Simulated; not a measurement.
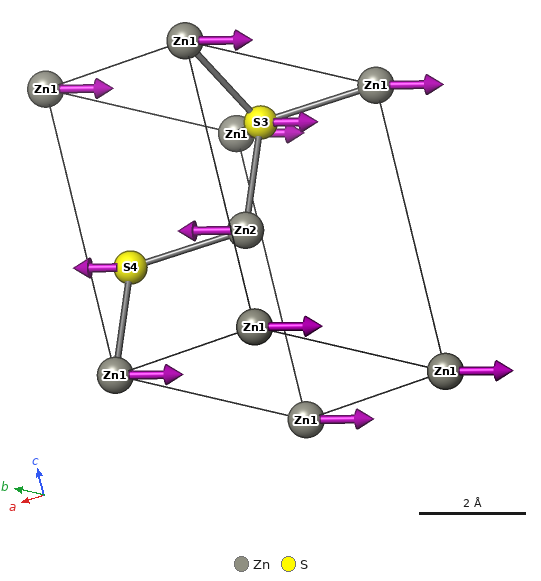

One vibrational mode of solid ZnS at the zone centre of a doubled cell. The purple arrows are the displacements of the atoms (eigenvector over the root of the mass), of arbitrary overall length and sign. A ball-and-stick model of the cell of the calculation, seen from a free direction.

Method: DFT PBEsol, scalar-relativistic, plane waves, PAW.

The input:
```yaml
crystal:
  lattice:
    - [0.0, -2.6782590749, -2.6782590749]
    - [-2.6782590749, 0.0, -2.6782590749]
    - [2.6782590749, 2.6782590749, -5.3565181498]
  atoms:
    - { symbol: Zn, position: [0.0, 0.0, 0.0] }
    - { symbol: Zn, position: [0.5, 0.5, 0.5] }
    - { symbol: S, position: [0.375, 0.375, 0.875] }
    - { symbol: S, position: [0.875, 0.875, 0.375] }
basis:
  ecutwfc: 420
kpoints:
  mp_grid: { grid: [12, 12, 8] }
hamiltonian:
  xc: pbesol
scf:
  occupations: { method: gaussian, width: 0.05 }
output:
  eigenvalues: true
phonons:
  method: fd
  supercell: [1, 1, 1]
  amplitude: 0.02
  eigenvectors: true
  dielectric: false
```

Launched with:
```bash
dft run input.yaml --threads 2 --pin off --max-ram 5120MiB --backend cpu --events-out ev --progress --plain --runs-dir out
```

Frequencies are those without the non-analytic (LO–TO) term.

Q: Give the character and frequency of this mode.

A: This is a doubly degenerate mode (one member of the set is drawn) at 70 cm⁻¹, the lowest level (the three translations aside). All motion is along [1 1 0] of the drawn cell; atoms of one kind move against one another, with no net shift of any sublattice; it mainly bends the S–Zn bonds; the kinetic energy is shared as Zn 75 %, S 25 %. It changes sign from one half of the doubled cell to the other: it belongs to the zone boundary, q = (0, 0, 1/2) in the reciprocal vectors of the undoubled cell.

The PBEsol phonon run behind this took 5.4 min of wall time on 2 threads of Arm Neoverse V1, with a peak memory of 1.2 GiB. The host was shared, and the program was a development build.
